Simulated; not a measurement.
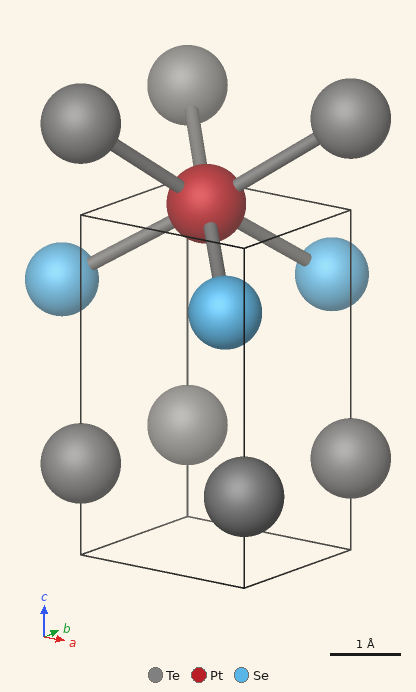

This is crystalline TePtSe (set up in P3m1). A ball-and-stick model of the cell of the calculation, seen slightly off an axis.

All numbers below come from DFT PBEsol, scalar-relativistic, plane waves, PAW. (plane-wave cutoff 420 eV; k-point mesh 12 × 12 × 8; occupations gaussian; smearing width 0.1 eV; no spin polarisation)

The variant: Strain along c alone, +4.0 %, is applied. The other axes are held and the atoms relaxed.

> What does the calculation give for the changed structure?

The drawn cell changes as follows: a = b unchanged at 3.912 Å, c 4.947 → 5.145 Å (+4.0 %); the volume changes by +4.0 %. The largest move relative to the cell is that of the Te atom, 0.044 Å along −c. By element the largest moves are Te 0.044 Å, Se 0.041 Å, Pt 0.003 Å. Some distances before and after: Pt–Se 2.575 → 2.581 Å, Pt–Te 2.646 → 2.651 Å. The space group stays P3m1 (No. 156). Energy change: +6.0 meV per atom. Pressure: 0.0 GPa before, −1.5 GPa after. The principal stresses (compression positive) are −2.0 GPa along c and −1.3 GPa across it.

Drawn alike, the variant:

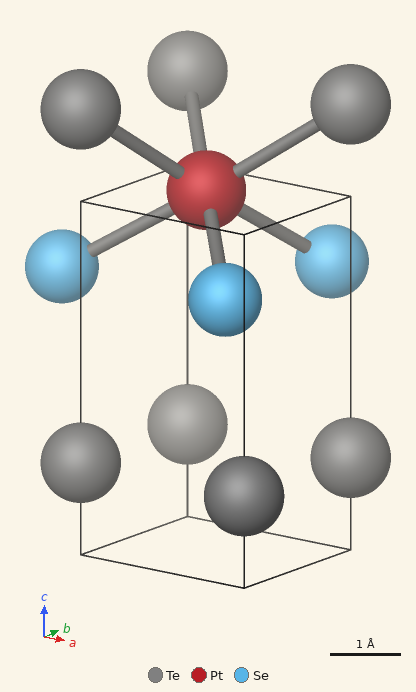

Wall times with 3 atoms in the input, where recorded: PBEsol single point, 21 s; PBEsol relaxation, 88 s. They ran on one thread (processor not recorded). Launch command of the longer: `dft run input.yaml --threads 1 --pin off --max-ram 1331MiB --backend cpu --events-out ev --progress --plain --runs-dir out`. Each time covers all that its run computed. The program was a development build.
